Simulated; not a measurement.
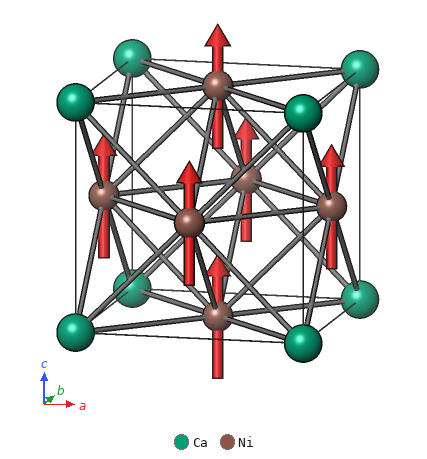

We look at a ball-and-stick model of the crystal slightly off an axis. Atoms at the boundary of the simulation cell (the box) are drawn once for each face, edge or corner they touch. Arrows are the site magnetic moments above 0.25 μB; longer means larger, and red and blue are up and down (without spin-orbit coupling the axis itself is arbitrary).

This is the state reached for CaNi3. Setup: DFT PBE, scalar-relativistic, plane waves, PAW; a basis cut at 420 eV, k-points on a 12×12×12 grid, Gaussian smearing of 0.1 eV, collinear spins.

### What do the arrows say about the order?

Ferromagnetic (within this cell). Site moments: 3 Ni +0.4 μB. The net spin moment of the whole cell is 1.1 μB.

The initial geometry was a structure listed in the Materials Project, with elements exchanged, so it need not be a known form of the compound. A relaxation with DFT PBE, scalar-relativistic, plane waves, PAW gave the geometry drawn.

Cost: the PBE cell relaxation behind this (4 atoms in its input) needed 48 s of wall time on one thread of Intel Xeon 6975P-C (Granite Rapids), with a peak memory of 0.68 GiB. The host was shared, and the program was a development build.
